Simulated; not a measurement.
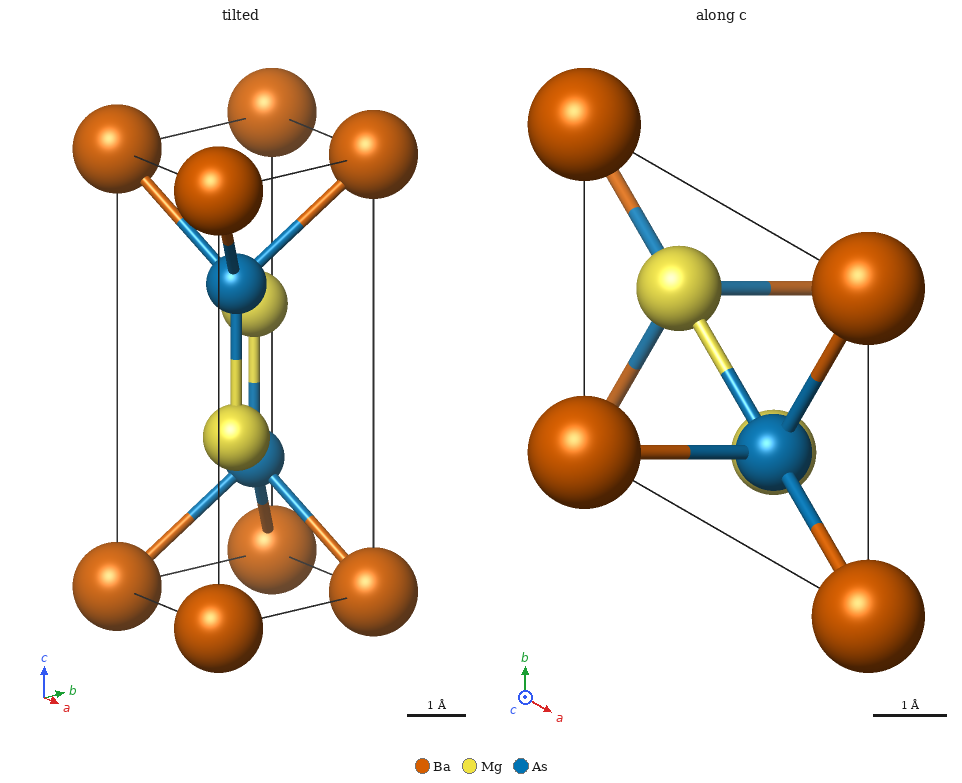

Crystal structure, ball-and-stick style, seen slightly off an axis and along the c axis. The conventional unit cell is drawn as a box. Cell: a = 4.51 Å, b = 4.51 Å, c = 7.77 Å, α = 90.00°, β = 90.00°, γ = 120.00°.

Provenance: a structure listed in the Materials Project. Earlier steps of the study may have refined or changed the cell and positions. The program was used for an electronic-structure calculation on it.

Question: Summary of the structure:

Answer: The structure is one of BaMg2As2. The atoms follow space group P-3m1 (No. 164); the Bravais lattice is primitive hexagonal. This arrangement goes by the name CaAl₂Si₂ type. Counting shared atoms by their share gives 1 Ba, 2 Mg, 2 As, or 5 atoms. Around each Ba lie six As in a distorted octahedral arrangement at about 3.4 Å. The coordination shell of Mg holds four As in a tetrahedral arrangement at about 2.7 Å. Each As atom has four Mg and three Ba (about 2.7 Å to Mg, 3.4 Å to Ba) around it. With all bonds counted the structure is a three-dimensional framework. Leaving out the bonds to Ba, what remains is MgAs layers parallel to (001).

The calculation used an electronic-structure code, DFT PBE, scalar-relativistic, plane waves, PAW, with plane-wave cutoff 420 eV, a 9×9×4 sampling of the Brillouin zone, Gaussian smearing of 0.02 eV, no spin polarisation.

Question: Is it conducting or gapped at this level?

Answer: A semiconductor at this level, with a gap of 1.13 eV, indirect.

Question: What does a Bader analysis give?

Answer: Ba +1.28 e; Mg +1.51 e; As -2.15 e.

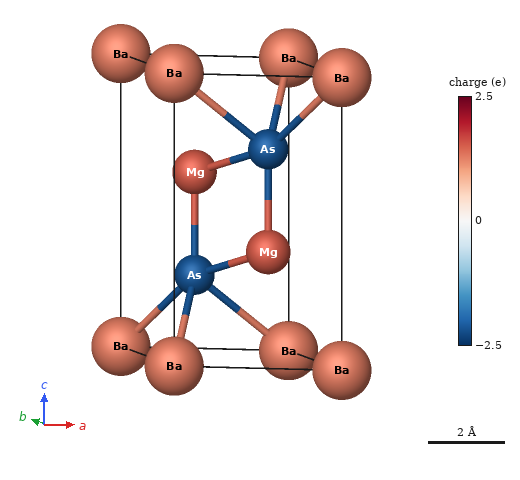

The atoms coloured by those charges. The run's cell of 5 atoms is drawn.

Question: Is this an equilibrium geometry for the method given?

Answer: Yes. All forces vanish to within 0.01 eV/Å. The pressure is 0.0 GPa, close to zero.

The PBE single point behind this (5 atoms in its input) took 2 min on one thread of Intel Xeon Platinum 8259CL (Skylake/Cascade Lake). The command was `dft run input.yaml --threads 1 --pin off --max-ram 2560MiB --backend cpu --events-out ev --progress --plain --runs-dir out`. The host was shared with other jobs. The program was a development build.
